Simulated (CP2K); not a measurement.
System: AlCu₃, space group Fm-3m (No. 225).

Structure:
```
Cu Al
1.0
     4.08426    0.00000    0.00000
     2.04213    3.53708    0.00000
     2.04213    1.17903    3.33479
Cu Al
3 1
Direct
  0.75000 0.75000 0.75000
  0.25000 0.25000 0.25000
  0.50000 0.50000 0.50000
  0.00000 0.00000 0.00000
```

Method: DFT in Gaussian orbitals with a plane-wave density, no spin polarisation; energies at scaled volumes of the given cell, shape and fractions fixed, counted from the fit's minimum, third-order Birch-Murnaghan fit (CP2K 2026.2). Level: LDA.

k mesh 8×8×8; occupations Fermi–Dirac; smearing width 0.01 eV; potentials GTH PADE with UZH TZVP basis; density cutoff 6123 eV; program settings ngrids 4, basis sets Cu TZVP-MOLOPT-PBE-GTH-q11, basis sets Al TZVP-MOLOPT-PBE-GTH-q3, cutoff ry 450 Ry, rel cutoff ry 60 Ry.

Describe the result: the energy against volume. The volume takes the values 11.32, 11.56, 11.80, 12.04, 12.28, 12.53, 12.77 Å³/atom.

A third-order Birch–Murnaghan fit gives V0 = 11.69 Å³/atom, B0 = 163 GPa and B′ = 4.7. The energy is 6.42 meV/atom at volume 11.32 Å³/atom and 42.40 meV/atom at 12.77 Å³/atom; the lowest computed point is at volume 11.80 Å³/atom (0.51 meV/atom), in a single well.

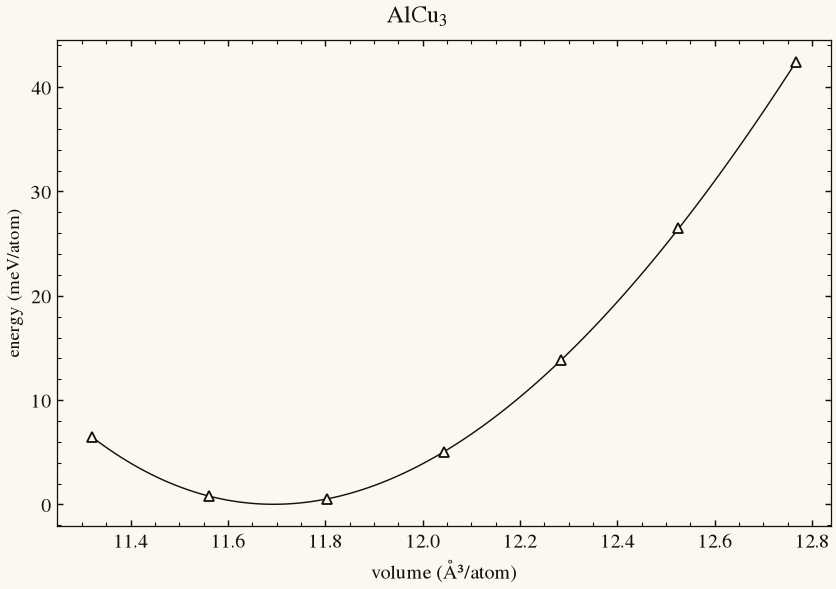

The LDA equation of state behind this (4 atoms in its input) took 14 min of wall time on 3 threads of Arm Neoverse V2. The host was shared with other jobs, which can slow a run.
